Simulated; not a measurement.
System: MnRh, space group Pm-3m (No. 221).

Structure:
```cif
data_structure
_symmetry_space_group_name_H-M 'P 1'
_symmetry_Int_Tables_number 1
_cell_length_a 3.0440
_cell_length_b 3.0440
_cell_length_c 3.0440
_cell_angle_alpha 90.000
_cell_angle_beta 90.000
_cell_angle_gamma 90.000
_cell_volume 28.21
loop_
_atom_site_label
_atom_site_type_symbol
_atom_site_fract_x
_atom_site_fract_y
_atom_site_fract_z
_atom_site_occupancy
Mn1 Mn 0.00000 0.00000 0.00000 1
Rh1 Rh 0.50000 0.50000 0.50000 1
```

Method: periodic Kohn-Sham DFT of a crystal at fixed atoms, scaled to the stated factor times the given cell; pressure positive in compression, energy less spherical unpolarised free atoms. Level: PBE, collinear spin. The state reached is ferromagnetic.

```csv
setting,value
method,all-electron LAPW
relativity,scalar
k mesh,12×12×12
occupations,Fermi–Dirac
smearing width,0.08 eV
basis error target,1 (meV/atom)
nucleus,Gaussian
```

V(given) is 14.10 Å³/atom.

Describe the result: the energy less free atoms and pressure against V/V(given). The V/V(given) takes the values 0.96, 0.98, 1.00, 1.02, 1.04.

A third-order Birch–Murnaghan fit gives V0 = 13.94 Å³/atom, B0 = 182 GPa and B′ = 5.1. The energy less free atoms is −8.5016 eV/atom at V/V(given) 0.96 and −8.4895 eV/atom at 1.04; the lowest computed point is at V/V(given) 0.98 (−8.5081 eV/atom). The pressure falls from 5.8 GPa at V/V(given) 0.96 to −8.1 GPa at 1.04, and changes sign near 0.99.

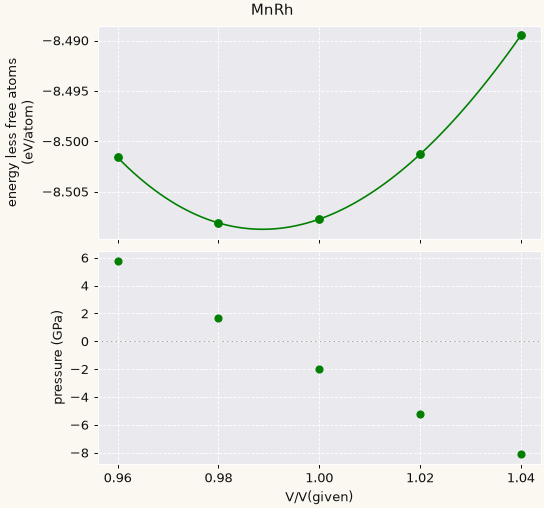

Limits of the calculation: the moment on Mn can depend on the start.

Timing: 5 timed runs behind this (inputs of 2 atoms) needed 56 to 80 s of wall time each (median 66 s), on one thread (processor not recorded). The program was a development build.
